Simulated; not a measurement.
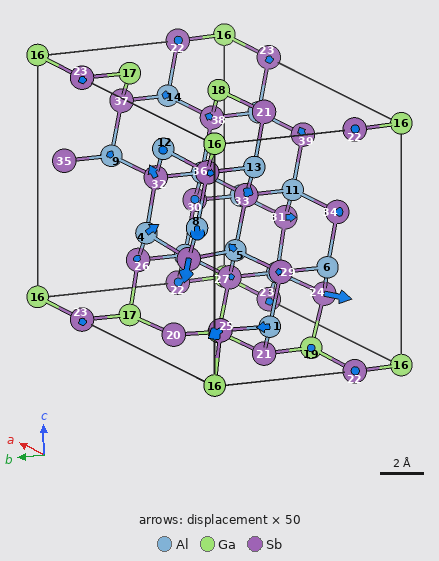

A relaxation of a defect cell of composition Al15Ga4Sb20. The starting structure is drawn; blue arrows show the displacements, 50 times their true length.

Style: ball-and-stick. Shown: the cell of the calculation, from a free direction.

Case: Al vacancy (site d), charge +0, atoms relaxed at the host's cell, started again with a moment of 3 muB.

The calculation used DFT PBE, scalar-relativistic, plane waves, PAW. (plane-wave cutoff 420 eV; k-point mesh 2 × 2 × 2; occupations gaussian; smearing width 0.01 eV; mesh shifted by (0.5, 0.5, 0.5); collinear spin; atoms relaxed in a fixed cell; force threshold 0.025 eV/Å; at most 45 steps)

**Describe the change and its energy.**

The energy falls by 1.0 meV per cell of the calculation in 1 geometry step. The largest force component goes from 0.045 to 0.025 eV/Å. The largest moves, 0.028 Å, are those of Sb atoms. By element the largest moves are Sb 0.028 Å, Al 0.026 Å, Ga 0.007 Å. The cell stays as it was. Some distances before and after: Al–Sb 2.715 → 2.729 Å, Ga–Sb 2.703 → 2.694 Å, Al–Sb 2.704 → 2.710 Å, Ga–Sb 2.726 → 2.722 Å. The run took 6.2 min on 4 threads of Arm Neoverse V2, on a shared host, peak memory 5.6 GiB.
